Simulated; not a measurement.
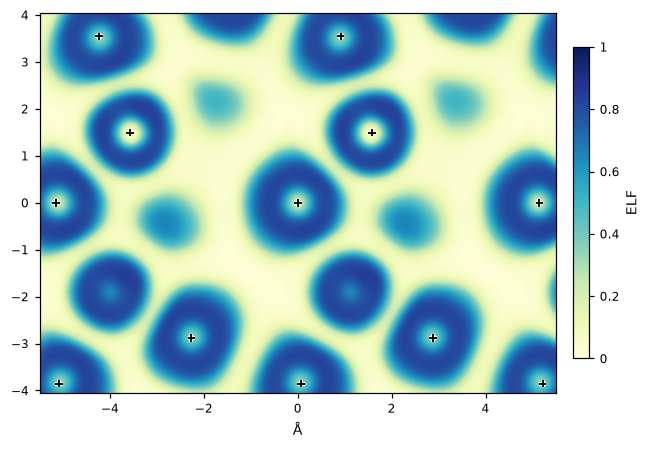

The ELF on a plane through atoms (crosses mark nuclei in the plane).

Method: Kohn-Sham DFT of a periodic cell, PBE, built-in PAW.

Candidates:
A. InP, a = 5.86 Å, b = 5.86 Å, c = 5.86 Å, α = 90.00°, β = 90.00°, γ = 90.00°. Space group F-43m; computed pressure about 3 GPa in this cell.
B. CdTe, a = 6.41 Å, b = 6.41 Å, c = 6.41 Å, α = 90.00°, β = 90.00°, γ = 90.00°. Space group F-43m; computed pressure about 4 GPa in this cell.
C. ZrO₂, a = 5.15 Å, b = 5.20 Å, c = 5.32 Å, α = 90.00°, β = 99.16°, γ = 90.00°. Space group P2₁/c; computed pressure about 5 GPa in this cell.

Which system is this?

Candidate C: ZrO₂ on the (011) plane of the conventional cell, which holds Zr and O. Zr–O (2.17 Å): the ELF peaks at about 0.85 in the valence shell of O, 0.6 Å from its nucleus, and drops to about 0.20 between the two atoms (no shared electron pair shows on this line).

Time and hardware: 3 timed runs behind this (inputs of 2 to 12 atoms) took 2.3 to 10 s of wall time each, on 2 to 4 threads of Intel Xeon at 2.7 GHz. The hosts were shared, so the times are rough. The program was a development build.
